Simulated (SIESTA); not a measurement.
# Mo: 7 runs along one coordinate

System: Mo (Im-3m, 1 atom in the cell).
Method: Kohn-Sham DFT of a periodic cell, PBE, PseudoDojo 0.4 standard, converted to PSML, no spin polarisation (SIESTA 5.4.2).

The 7 runs differ only in the geometry, by an even scaling of the cell at fixed fractional positions. The structure derives from a Materials Project entry.

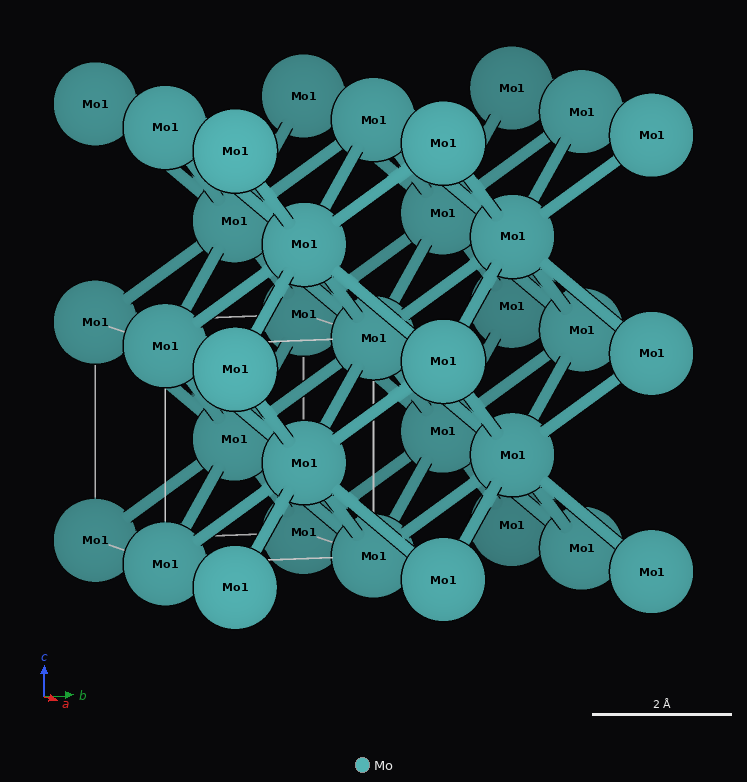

Figure 1. The structure of run 4 (ball-and-stick view of the cell 2 times as large as that of the calculation, set on its symmetry axes, repeated 2 × 2 × 2, seen slightly off an axis; atoms are numbered from 1 in the order of the input).

## Input of run 4
```
SystemName                      Mo
SystemLabel                     Mo
NumberOfSpecies                 1
NumberOfAtoms                   1
%block ChemicalSpeciesLabel
  1  42 Mo
%endblock ChemicalSpeciesLabel

LatticeConstant                 1.0 Ang
%block LatticeVectors
    -1.5838089719     1.5838089719     1.5838089719
     1.5838089719    -1.5838089719     1.5838089719
     1.5838089719     1.5838089719    -1.5838089719
%endblock LatticeVectors
AtomicCoordinatesFormat         Fractional
%block AtomicCoordinatesAndAtomicSpecies
     0.0000000000     0.0000000000     0.0000000000  1  Mo
%endblock AtomicCoordinatesAndAtomicSpecies

%block kgrid.MonkhorstPack
   12   0   0  0.0
    0  12   0  0.0
    0   0  12  0.0
%endblock kgrid.MonkhorstPack
XC.Functional                   GGA
XC.Authors                      PBE
PAO.BasisSize                   TZDP
PAO.EnergyShift                 0.002 Ry
Mesh.Cutoff                     800 Ry
OccupationFunction              FD
ElectronicTemperature           0.05 eV
MaxSCFIterations                120
SCF.MustConverge                false
SCF.Mixer.Method                Pulay
SCF.Mixer.Weight                0.25
SCF.Mixer.History               8
SCF.DM.Tolerance                5.0e-05
SCF.H.Tolerance                 1.0e-03 eV
WriteForces                     true
Charge.Mulliken                 end
%block PAO.PolarizationScheme
  Mo non-perturbative
%endblock PAO.PolarizationScheme
```

Command:
```bash
siesta Mo.fdf > Mo.out 2>&1
```

Lattice vectors (Å) and fractional positions of run 4:
```
  -1.583809    1.583809    1.583809
   1.583809   -1.583809    1.583809
   1.583809    1.583809   -1.583809
Mo  0.000000  0.000000  0.000000
```

Run 6 differs from it as follows:
```diff
-    -1.5838089719     1.5838089719     1.5838089719
-     1.5838089719    -1.5838089719     1.5838089719
-     1.5838089719     1.5838089719    -1.5838089719
+    -1.6046509537     1.6046509537     1.6046509537
+     1.6046509537    -1.6046509537     1.6046509537
+     1.6046509537     1.6046509537    -1.6046509537
```

## Results, with one run withheld

| run | volume per atom (Å³) | free energy per atom, from the lowest run given (meV) | pressure (GPa) |
| --- | --- | --- | --- |
| 1 | 14.938 | 43.73 | 16.81 |
| 2 | 15.256 | 17.01 | 10.21 |
| 3 | 15.574 | 2.88 | 4.18 |
| 4 | 15.892 | 0.00 | −1.25 |
| 5 | 16.209 | 7.41 | −6.12 |
| 6 | 16.527 | ? | ? |
| 7 | 16.845 | 48.69 | −14.42 |

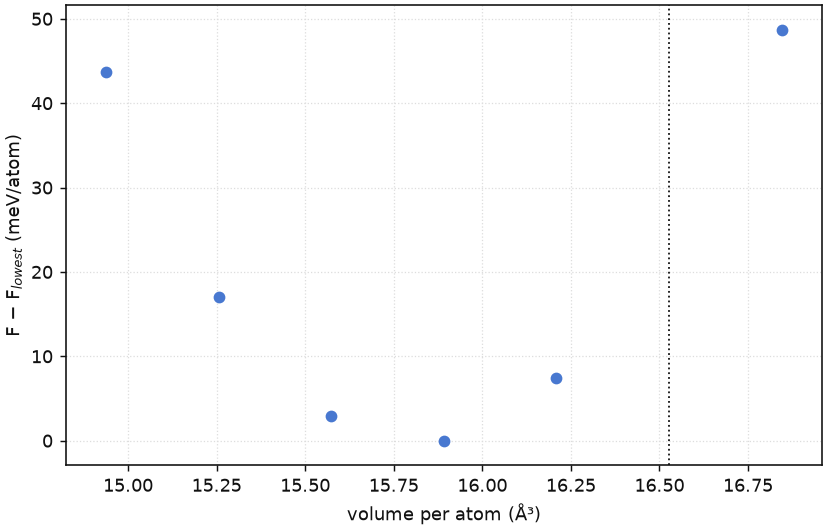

Figure 2. Free energy per atom of the runs given; the dotted line marks run 6.

Fit the runs given and predict run 6.

A cubic polynomial in V^(−2/3) (the Birch–Murnaghan form), fitted to the 6 runs given, misses them by at most 0.04 meV per atom. With x = V^(−2/3) − 0.15905 Å⁻², it reads F = −0.11394 + 789.83 x + 1.1544e+06 x² + 8.4919e+05 x³ (meV per atom). At run 6 it gives 23.90 meV per atom, and the run itself gives 23.96. The slope of the fit gives a pressure −dF/dV of −10.48 GPa there, and the run prints −10.47 GPa. The fit has its minimum at 15.816 Å³ per atom, where V d²F/dV² gives 262 GPa: the bulk modulus at this level, since symmetry fixes the shape and the positions.

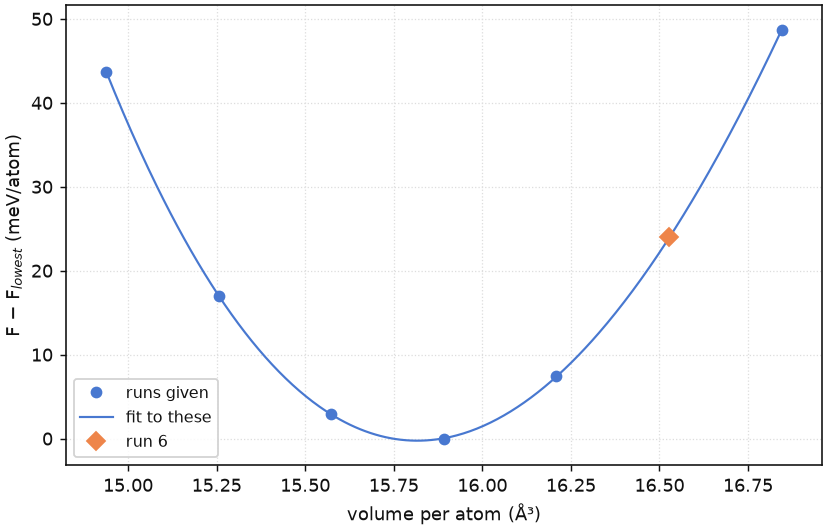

Figure 3. The fit and the withheld run.

## Some lines of the output (run 6)
```
[...]
outcell: Cell volume (Ang**3)        :     16.5273
stepf: Fermi-Dirac step function
siesta: Etot    =     -1911.323817
siesta: FreeEng =     -1911.329362
        iscf     Eharris(eV)        E_KS(eV)     FreeEng(eV)     dDmax    Ef(eV) dHmax(eV)
siesta: E_KS(eV) =            -1912.1105
siesta: E_KS - E_eggbox =     -1912.1105
siesta: Etot    =     -1912.110484
siesta: FreeEng =     -1912.113156
siesta:         Fermi =      -5.623237
siesta: Cell volume =         16.527293 Ang**3
    Orbital volume contribution        =           2.626346 eV
```

Notes: Points of doubt noted for this run: mulliken charges of long orbitals. With a small basis of atomic orbitals these values can differ much from converged plane-wave results.

Time and hardware: 7 timed runs behind this (PBE single point) needed 1.9 to 2 min of wall time each (median 1.9 min), on one thread of Arm Neoverse V1. The hosts were shared with other jobs, which can slow a run.
